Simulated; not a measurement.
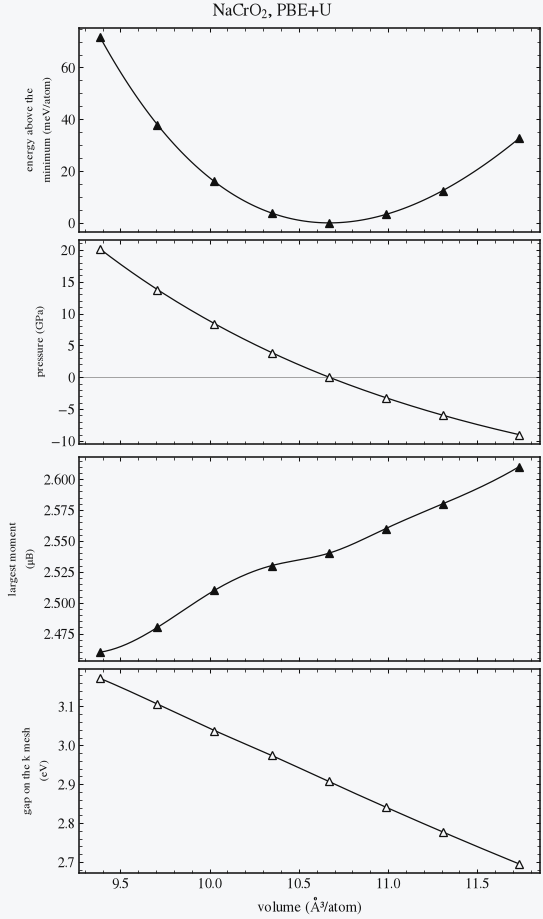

The plot gives the computed energy above the minimum, pressure, largest moment and gap on the k mesh against volume for NaCrO₂, space group R-3m (No. 166).

Structure:
```cif
data_structure
_symmetry_space_group_name_H-M 'P 1'
_symmetry_Int_Tables_number 1
_cell_length_a 5.6255
_cell_length_b 5.6255
_cell_length_c 5.6255
_cell_angle_alpha 31.310
_cell_angle_beta 31.310
_cell_angle_gamma 31.310
_cell_volume 42.67
loop_
_atom_site_label
_atom_site_type_symbol
_atom_site_fract_x
_atom_site_fract_y
_atom_site_fract_z
_atom_site_occupancy
Na1 Na 0.50000 0.50000 0.50000 1
Cr1 Cr 0.00000 0.00000 0.00000 1
O1 O 0.26789 0.26789 0.26789 1
O2 O 0.73211 0.73211 0.73211 1
```

Method: third-order Birch-Murnaghan fit to density functional energies at scaled volumes of the given relaxed cell, shape and atoms relaxed at each volume (as far as symmetry leaves them free); energies count from the fitted minimum; plane waves with PAW datasets, Γ-centred k mesh. Level: PBE+U, collinear spin. Hubbard U_eff: Cr d 3.7 eV. The state reached is ferromagnetic.

| setting | value |
| --- | --- |
| wave cutoff | 420 eV |
| k mesh | 9×9×9 |
| occupations | Gaussian |
| smearing width | 0.02 eV |

Q: How stiff is the solid, and where is its volume at rest?

A: A third-order Birch–Murnaghan fit gives V0 = 10.67 Å³/atom, B0 = 117 GPa and B′ = 4.5.

Q: How does the pressure vary with volume?

A: It falls from 20.11 GPa at volume 9.387 Å³/atom to −9.01 GPa at 11.734 Å³/atom, and changes sign near 10.67 Å³/atom.

Q: Read off the course of the largest moment.

A: It rises from 2.46 μB at volume 9.387 Å³/atom to 2.61 μB at 11.734 Å³/atom.

Q: Does the gap close anywhere in the range?

A: It stays open and runs from 3.172 eV at volume 9.387 Å³/atom to 2.695 eV at 11.734 Å³/atom.

Keep in mind: another magnetic order may lie lower; odd k mesh can miss points on the zone edge; state may not be the lowest.

Wall times with 4 atoms in the input, where recorded: PBE+U fixed-volume relaxation (7 runs), 55 to 64 s each; PBE+U cell relaxation, 1.7 min. They ran on one thread of Arm Neoverse V1. Launch command: `dft run input.yaml --threads 1 --pin off --max-ram 2560MiB --backend cpu --events-out ev --progress --plain --runs-dir out`. This isn't a like-for-like benchmark. The hosts were shared, and the program was a development build.
